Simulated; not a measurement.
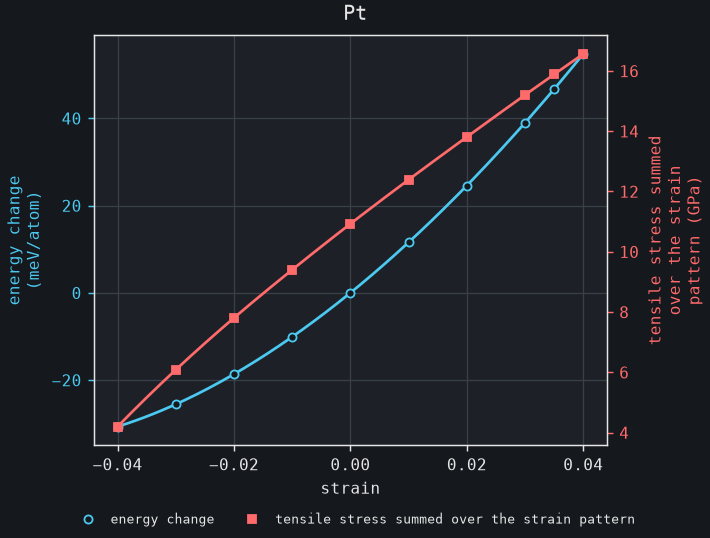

Plotted: energy change and tensile stress summed over the strain pattern against strain for Pt, space group Im-3m (No. 229).

The given structure:
```
CELL_PARAMETERS angstrom
-1.58422 1.58422 1.58422
1.58422 -1.58422 1.58422
1.58422 1.58422 -1.58422
ATOMIC_POSITIONS crystal
Pt 0.00000 0.00000 0.00000
```

Method: homogeneous strain of a crystal along one Voigt pattern with engineering shear, fractional coordinates fixed, by plane-wave density functional theory with PAW datasets, free energies less that of the undisturbed cell; scalar-relativistic. Level: PBEsol, no spin polarisation.

```json
{"setting": "wave cutoff", "value": "420 eV"}
{"setting": "k mesh", "value": "22×22×22"}
{"setting": "occupations", "value": "Gaussian"}
{"setting": "smearing width", "value": "0.15 eV"}
{"setting": "k shift", "value": "(0, 0, 0) (mesh steps)"}
{"setting": "start", "value": "as given"}
{"setting": "strain pattern", "value": "(0, 0, 1, 0, 0, 0) (xx yy zz yz xz xy with engineering shear)"}
```

Does the undistorted structure sit at the bottom of the curve?

No: the energy falls towards negative values, so the start isn't a stationary minimum along this path.

What does the energy change do across the range?

It rises from −30.67 meV/atom at strain −0.040 to 54.76 meV/atom at 0.040.

Limits of the calculation: reference crystal is not relaxed.

The computed values:

```json
{"strain": "-0.040", "energy change (meV/atom)": "-30.67", "tensile stress summed over the strain pattern (GPa)": "4.2"}
{"strain": "-0.030", "energy change (meV/atom)": "-25.55", "tensile stress summed over the strain pattern (GPa)": "6.1"}
{"strain": "-0.020", "energy change (meV/atom)": "-18.64", "tensile stress summed over the strain pattern (GPa)": "7.8"}
{"strain": "-0.010", "energy change (meV/atom)": "-10.09", "tensile stress summed over the strain pattern (GPa)": "9.4"}
{"strain": "0.000", "energy change (meV/atom)": "0.00", "tensile stress summed over the strain pattern (GPa)": "10.9"}
{"strain": "0.010", "energy change (meV/atom)": "11.58", "tensile stress summed over the strain pattern (GPa)": "12.4"}
{"strain": "0.020", "energy change (meV/atom)": "24.59", "tensile stress summed over the strain pattern (GPa)": "13.8"}
{"strain": "0.030", "energy change (meV/atom)": "38.99", "tensile stress summed over the strain pattern (GPa)": "15.2"}
{"strain": "0.035", "energy change (meV/atom)": "46.71", "tensile stress summed over the strain pattern (GPa)": "15.9"}
{"strain": "0.040", "energy change (meV/atom)": "54.76", "tensile stress summed over the strain pattern (GPa)": "16.6"}
```

Time and hardware: 10 of the runs behind this (PBEsol single point) needed 3 to 8.8 s of wall time each (median 7.1 s), on one thread of Intel Xeon Platinum 8488C (Sapphire Rapids). Launch command: `dft run input.yaml --threads 1 --pin off --max-ram 2560MiB --backend cpu --events-out ev --progress --plain --runs-dir out`. The hosts were shared, and the program was a development build.
